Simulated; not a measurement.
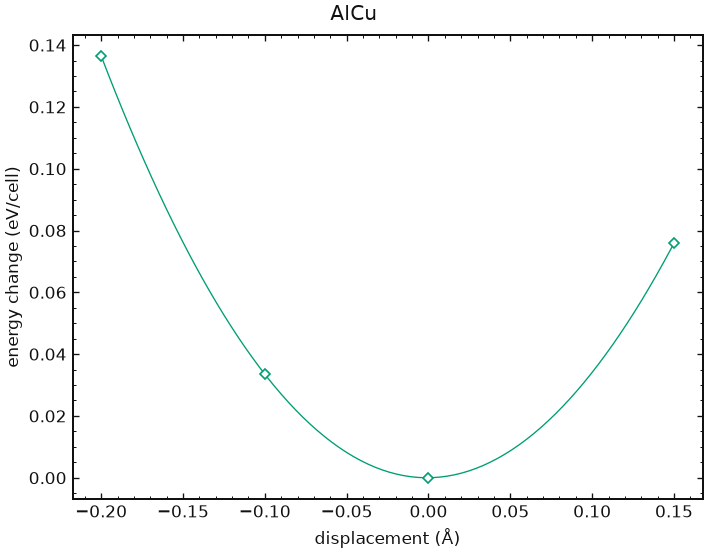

The plot gives the computed energy change against displacement for AlCu, space group Pm-3m (No. 221).

Structure:
```yaml
crystal:
  lattice:
    - [-2.95600, 2.95600, 2.95600]
    - [2.95600, -2.95600, 2.95600]
    - [2.95600, 2.95600, -2.95600]
  atoms:
    - { symbol: Al, position: [0.50000, 0.50000, 0.00000] }
    - { symbol: Al, position: [0.00000, 0.00000, 0.00000] }
    - { symbol: Al, position: [0.00000, 0.50000, 0.50000] }
    - { symbol: Al, position: [0.50000, 0.00000, 0.50000] }
    - { symbol: Cu, position: [0.50000, 0.50000, 0.50000] }
    - { symbol: Cu, position: [0.00000, 0.00000, 0.50000] }
    - { symbol: Cu, position: [0.00000, 0.50000, 0.00000] }
    - { symbol: Cu, position: [0.50000, 0.00000, 0.00000] }
```

Calculation: one atom of a crystal moved along a line, all else fixed, by plane-wave density functional theory with PAW datasets, free energies less that of the undisturbed cell, pressure positive in compression; scalar-relativistic. Level: PBEsol, no spin polarisation.

- wave cutoff: 420 eV
- k mesh: 14×14×14
- occupations: Gaussian
- smearing width: 0.15 eV
- k shift: (0, 0, 0) (mesh steps)
- start: relaxed
- moved atom: 1
- direction: (0.7071, 0.7071, 0) (Cartesian unit vector)

From this curve and the settings, what does the calculation give for the force along the direction (sum over moved atoms) and pressure at the same points?

The force along the direction (sum over moved atoms) falls from 1.40 eV/Å at displacement −0.20 Å to −1.03 eV/Å at 0.15 Å, and changes sign near 0.00 Å. The pressure goes from 0.670 GPa at displacement −0.20 Å to 0.367 GPa at 0.15 Å, not monotonically, with a low of −0.019 GPa at 0.00 Å.

```
displacement (Å)  force along the direction (sum over moved atoms) (eV/Å)  pressure (GPa)
           -0.20                                                     1.40           0.670
           -0.10                                                     0.67           0.152
            0.00                                                     0.00          -0.019
            0.15                                                    -1.03           0.367
```

Time and hardware: 3 of the runs behind this (PBEsol single point; inputs of 8 atoms) took 42 to 68 s of wall time each, on 1 to 2 threads of AMD EPYC (Zen 3) or AMD EPYC 9R45 (Zen 5). Launch command of the longest: `dft run input.yaml --threads 1 --pin off --max-ram 2560MiB --backend cpu --events-out ev --progress --plain --runs-dir out`. The hosts were shared with other jobs. The program was a development build.
